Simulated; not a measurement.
TiAl₂ (slab)

```yaml
crystal:
  lattice:
    - [3.93327, 0.00000, 0.00000]
    - [-1.96664, 7.27767, 0.00000]
    - [0.00000, 0.00000, 27.75243]
  atoms:
    - { symbol: Al, position: [0.57582, 0.15163, 0.27025] }
    - { symbol: Ti, position: [0.76034, 0.52067, 0.29290] }
    - { symbol: Al, position: [0.95534, 0.91069, 0.31193] }
    - { symbol: Al, position: [0.15163, 0.30326, 0.33052] }
    - { symbol: Al, position: [0.34792, 0.69583, 0.34910] }
    - { symbol: Ti, position: [0.54293, 0.08585, 0.36813] }
    - { symbol: Al, position: [0.72745, 0.45489, 0.39079] }
    - { symbol: Ti, position: [0.91197, 0.82393, 0.41344] }
    - { symbol: Al, position: [0.10697, 0.21395, 0.43247] }
    - { symbol: Al, position: [0.30326, 0.60652, 0.45106] }
    - { symbol: Al, position: [0.49955, 0.99910, 0.46964] }
    - { symbol: Ti, position: [0.69456, 0.38911, 0.48867] }
    - { symbol: Al, position: [0.87908, 0.75815, 0.51133] }
    - { symbol: Ti, position: [0.06360, 0.12719, 0.53399] }
    - { symbol: Al, position: [0.25860, 0.51721, 0.55301] }
    - { symbol: Al, position: [0.45489, 0.90978, 0.57160] }
    - { symbol: Al, position: [0.65118, 0.30236, 0.59018] }
    - { symbol: Ti, position: [0.84619, 0.69237, 0.60921] }
    - { symbol: Al, position: [0.03071, 0.06141, 0.63187] }
    - { symbol: Ti, position: [0.21523, 0.43045, 0.65453] }
    - { symbol: Al, position: [0.41023, 0.82047, 0.67355] }
    - { symbol: Al, position: [0.60652, 0.21304, 0.69214] }
    - { symbol: Al, position: [0.80281, 0.60562, 0.71073] }
    - { symbol: Ti, position: [0.99782, 0.99563, 0.72975] }
```

Not relaxed (largest force component 1.1 eV/Å); computed without spin polarisation.

Method: DFT PBE, scalar-relativistic, plane waves, PAW.

Q: What will maps of the valence pseudo-density and electron localisation function show?

A: Ti–Al (2.76 Å): the density is about 0.22 e/Å³ at the midpoint; the ELF is about 0.40 at the midpoint.

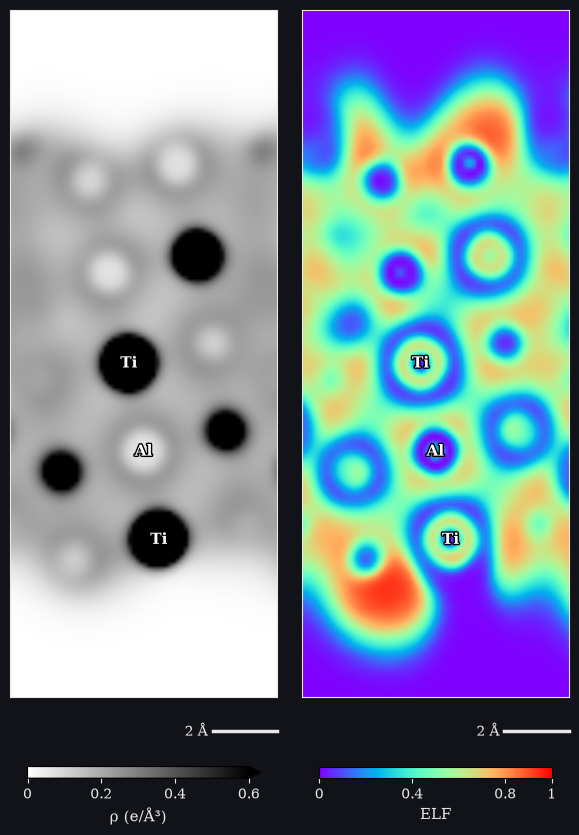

Computed valence pseudo-density and electron localisation function on the (100) plane of the calculation cell, a cut from vacuum to vacuum, in this order. Atoms just off the plane (Al, 0.3 Å away and Ti, 0.5 Å away) can leave unmarked features too.

Cost: the PBE single point behind this (24 atoms in its input) needed 51 s (wall time) on 2 threads of AMD EPYC 9R45 (Zen 5), with a peak memory of 2.1 GiB. Launch command: `dft run input.yaml --threads 2 --pin off --max-ram 5120MiB --backend cpu --events-out ev --progress --plain --runs-dir out`. The host was shared with other jobs. The program was a development build.
